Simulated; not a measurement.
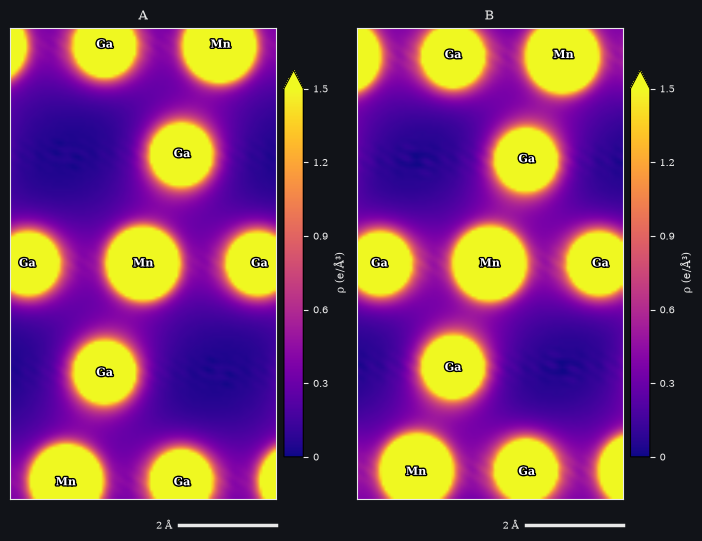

MnGa4. The valence pseudo-density of two cells that differ in size, on the (011̄) plane of each (indices in the axes of the calculation cell), at one length scale and on one colour scale; one has 14.7 and the other 17.0 Å³ an atom.

Theory: DFT PBEsol, scalar-relativistic, plane waves, PAW.

In a PAW calculation such maps are meaningful between the atoms, not at the nuclei.

> Which panel shows the smaller cell, and what does the compression change?

Panel B is the smaller cell, by 14 % in volume. From the larger cell to the smaller, the shortest Mn–Ga contact goes from 2.40 to 2.29 Å, and the density at its midpoint from 0.43 to 0.48 e/Å³; the pressure goes from −1.8 to 18 GPa; the largest moment (Mn) goes from 0.6 to 0.4 μB.

Time and hardware: of two timed runs behind this (PBEsol single point; inputs of 5 atoms), the shorter needed 38 s of wall time and the longer 50 s, on one thread of AMD EPYC 7R43 (Zen 3). The hosts were shared, and the program was a development build.
